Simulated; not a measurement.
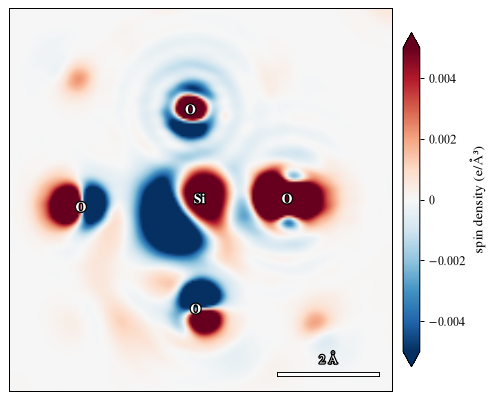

Figure. Interstitial Si in ZrO2 (48-site supercell, charge +1 at the neutral defect's positions). Spin density (up less down): a map on a plane through the defect site (centre) and two of its neighbours; periodic copies of the defect may show near the edges.

Host space group P2_1/c; k mesh 2×2×2, Gaussian smearing of 0.05 eV; spin-polarised; the charge is compensated by a uniform background, with no correction for the cell's size. Periodic copies of the defect are only 8.6 Å apart, so its states may overlap. The defect started at one place with small seeded moments; other sites and spin states weren't tried.

The calculation used an electronic-structure code, DFT PBE, scalar-relativistic, plane waves, PAW.

Core electrons are frozen (PAW), so the fields are smoothed inside the atomic spheres.

How large is the moment, and where does it sit?

The supercell carries 1.0 μB.
The unpaired spin is localised: about 85 % of it stands above the even share that like atoms far from the site hold, and about 70 % lies on the seven atoms within 2.5 Å of the site, out of 49. The largest shares are on the Si atom at the site (35 %), one Zr atom 2.5 Å from the site (15 %), one Zr atom 2.5 Å from the site (10 %) and one O atom 2.9 Å from the site (under 10 %).
Shares are sums over atomic cells sized by the Bader volumes, so neighbours' cells catch the tails of the central atom's orbitals, and their own moments can be near zero or opposite.

Run times: 6 min (charged defect) and 17 s (perfect supercell), on 4 threads of Intel(R) Xeon(R) Platinum 8259CL CPU @ 2.50GHz (Skylake/Cascade Lake), with other jobs on the host.
